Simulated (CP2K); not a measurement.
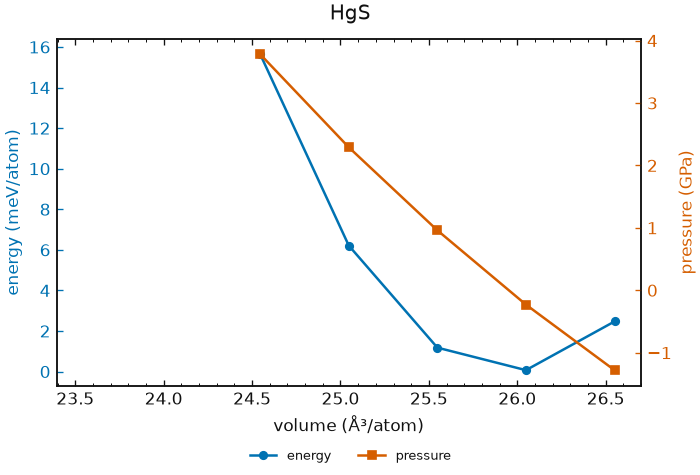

The picture above shows the energy and pressure against volume for HgS, space group F-43m (No. 216).

The given structure:
```
CELL_PARAMETERS angstrom
4.13778 0.00000 0.00000
2.06889 3.58342 0.00000
2.06889 1.19447 3.37848
ATOMIC_POSITIONS crystal
Hg 0.00000 0.00000 0.00000
S 0.75000 0.75000 0.75000
```

Method: DFT in Gaussian orbitals with a plane-wave density, no spin polarisation; energies at scaled volumes of the given cell, shape and fractions fixed, counted from the fit's minimum, third-order Birch-Murnaghan fit (CP2K 2026.2). Level: WC.

- k mesh: 8×8×8
- occupations: Fermi–Dirac
- smearing width: 0.1 eV
- potentials: GTH PBE with UZH TZVP basis
- density cutoff: 6123 eV
- program settings: ngrids 4, rel cutoff ry 60, cutoff ry 450, basis sets Hg TZVP-MOLOPT-PBE-GTH-q12, basis sets S TZVP-MOLOPT-PBE-GTH-q6

The points at volume 23.54 Å³/atom and 24.05 Å³/atom are left out of the plot. What values does the calculation give there?

```json
{"volume (Å³/atom)": "23.54", "energy (meV/atom)": "49.93", "pressure (GPa)": "7.33"}
{"volume (Å³/atom)": "24.05", "energy (meV/atom)": "30.01", "pressure (GPa)": "5.45"}
```

Caveats: spin-orbit coupling left out, heavy elements.

Time and hardware: the WC equation of state behind this (2 atoms in its input) needed 2.1 min of wall time on 2 threads of Arm Neoverse V1. The host was shared, so the time is rough.
